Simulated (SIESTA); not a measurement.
**TaRu: 7 runs along one coordinate**

System: TaRu (Pm-3m, 2 atoms in the cell).
Method: Kohn-Sham DFT of a periodic cell, PBEsol, PseudoDojo 0.4 standard, converted to PSML, no spin polarisation (SIESTA 5.4.2).

The 7 runs differ only in the geometry, by an even scaling of the cell at fixed fractional positions. The structure derives from an entry of the Crystallography Open Database.

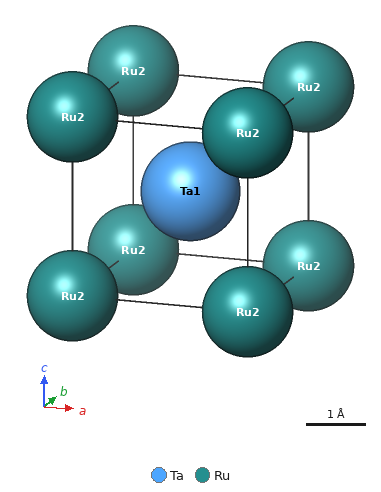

Figure 1. The structure of run 4 (spheres-only view of the cell of the calculation, seen slightly off an axis; atoms are numbered from 1 in the order of the input). An atom can appear more than once, as a periodic image.

## Input of run 4
```
SystemName                      TaRu
SystemLabel                     TaRu
NumberOfSpecies                 2
NumberOfAtoms                   2
%block ChemicalSpeciesLabel
  1  73 Ta
  2  44 Ru
%endblock ChemicalSpeciesLabel

LatticeConstant                 1.0 Ang
%block LatticeVectors
     3.1870000000     0.0000000000     0.0000000000
     0.0000000000     3.1870000000     0.0000000000
     0.0000000000     0.0000000000     3.1870000000
%endblock LatticeVectors
AtomicCoordinatesFormat         Fractional
%block AtomicCoordinatesAndAtomicSpecies
     0.5000000000     0.5000000000     0.5000000000  1  Ta
     0.0000000000     0.0000000000     0.0000000000  2  Ru
%endblock AtomicCoordinatesAndAtomicSpecies

%block kgrid.MonkhorstPack
    8   0   0  0.0
    0   8   0  0.0
    0   0   8  0.0
%endblock kgrid.MonkhorstPack
XC.Functional                   GGA
XC.Authors                      PBEsol
PAO.BasisSize                   DZP
PAO.EnergyShift                 0.003 Ry
Mesh.Cutoff                     800 Ry
OccupationFunction              FD
ElectronicTemperature           0.05 eV
MaxSCFIterations                120
SCF.MustConverge                false
SCF.Mixer.Method                Pulay
SCF.Mixer.Weight                0.25
SCF.Mixer.History               8
SCF.DM.Tolerance                5.0e-05
SCF.H.Tolerance                 1.0e-03 eV
WriteForces                     true
Charge.Mulliken                 end
%block PAO.Basis
  Ta 5
  n=5 0 2
    3.138 0.000
  n=6 0 2
    7.687 0.000
  n=5 1 2
    3.782 0.000
  n=6 1 1
    7.687
  n=5 2 2
    7.138 0.000
  Ru 5
  n=4 0 2
    3.003 0.000
  n=5 0 2
    8.548 0.000
  n=4 1 2
    3.442 0.000
  n=5 1 1
    8.548
  n=4 2 2
    5.925 0.000
%endblock PAO.Basis
```

Command:
```bash
siesta TaRu.fdf > TaRu.out 2>&1
```

Run 2 differs from it as follows:
```diff
-     3.1870000000     0.0000000000     0.0000000000
-     0.0000000000     3.1870000000     0.0000000000
-     0.0000000000     0.0000000000     3.1870000000
+     3.1439271524     0.0000000000     0.0000000000
+     0.0000000000     3.1439271524     0.0000000000
+     0.0000000000     0.0000000000     3.1439271524
```

## Results, with one run withheld

```tsv
run	volume per atom (Å³)	free energy per atom, from the lowest run given (meV)	pressure (GPa)
1	15.214	5.78	7.54
2	15.538	?	?
3	15.861	0.00	−4.34
4	16.185	13.98	−9.36
5	16.509	37.45	−13.82
6	16.833	69.49	−17.82
7	17.156	109.34	−21.50
```

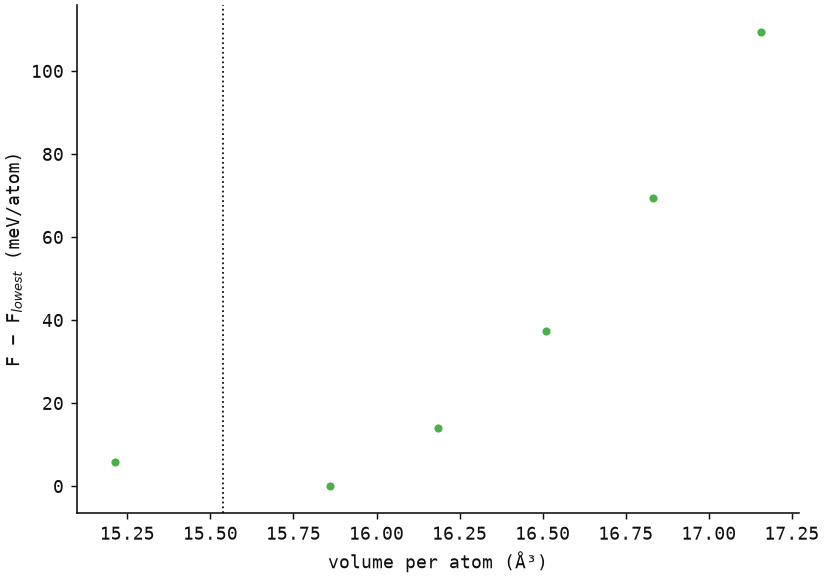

Figure 2. Free energy per atom of the runs given; the dotted line marks run 2.

What should run 2 give?

A cubic polynomial in V^(−2/3) (the Birch–Murnaghan form), fitted to the 6 runs given, misses them by at most 0.07 meV per atom. With x = V^(−2/3) − 0.15573 Å⁻², it reads F = 19.329 − 10356 x + 1.1768e+06 x² + 1.1049e+06 x³ (meV per atom). At run 2 it gives −3.07 meV per atom, and the run itself gives −3.03. The slope of the fit gives a pressure −dF/dV of 1.30 GPa there, and the run prints 1.37 GPa. The two needn't agree exactly: the fit is approximate, and the printed stress carries an error of its own. The fit has its minimum at 15.610 Å³ per atom, where V d²F/dV² gives 279 GPa: the bulk modulus at this level, since symmetry fixes the shape and the positions.

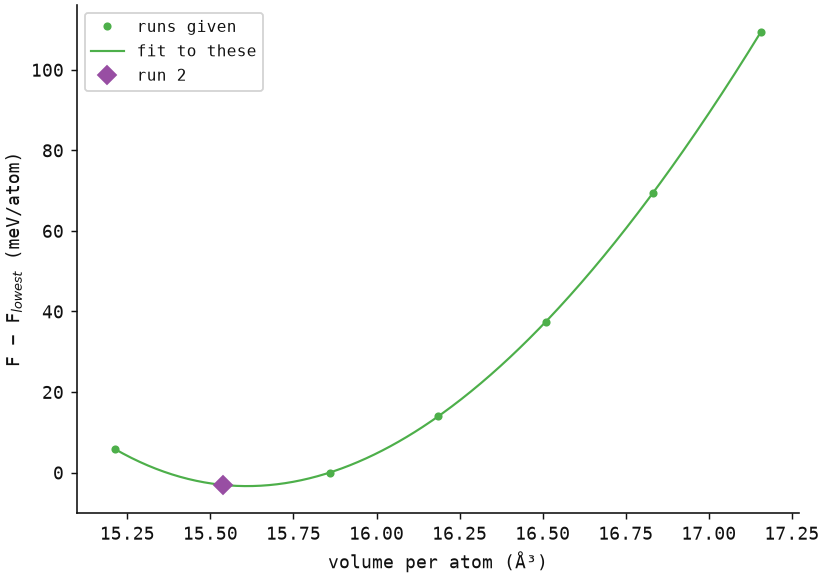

Figure 3. The fit and the withheld run.

## Some lines of the output (run 2)
```
[...]
outcell: Cell volume (Ang**3)        :     31.0754
stepf: Fermi-Dirac step function
siesta: Etot    =     -4517.731373
siesta: FreeEng =     -4517.754232
        iscf     Eharris(eV)        E_KS(eV)     FreeEng(eV)     dDmax    Ef(eV) dHmax(eV)
siesta: E_KS(eV) =            -4519.8426
siesta: E_KS - E_eggbox =     -4519.8426
siesta: Etot    =     -4519.842550
siesta: FreeEng =     -4519.868512
siesta:         Fermi =      -4.099499
siesta: Cell volume =         31.075450 Ang**3
    Orbital volume contribution        =           2.654252 eV
```

Notes: Points of doubt noted for this run: mulliken charges of long orbitals. Spin–orbit coupling is left out, which matters for Ta. With a small basis of atomic orbitals these values can differ much from converged plane-wave results.

Time and hardware: 7 timed runs behind this (PBEsol single point; inputs of 2 atoms) took 69 to 83 s of wall time each (median 73 s), on one thread of Arm Neoverse V2. The hosts were shared, so the times are rough.
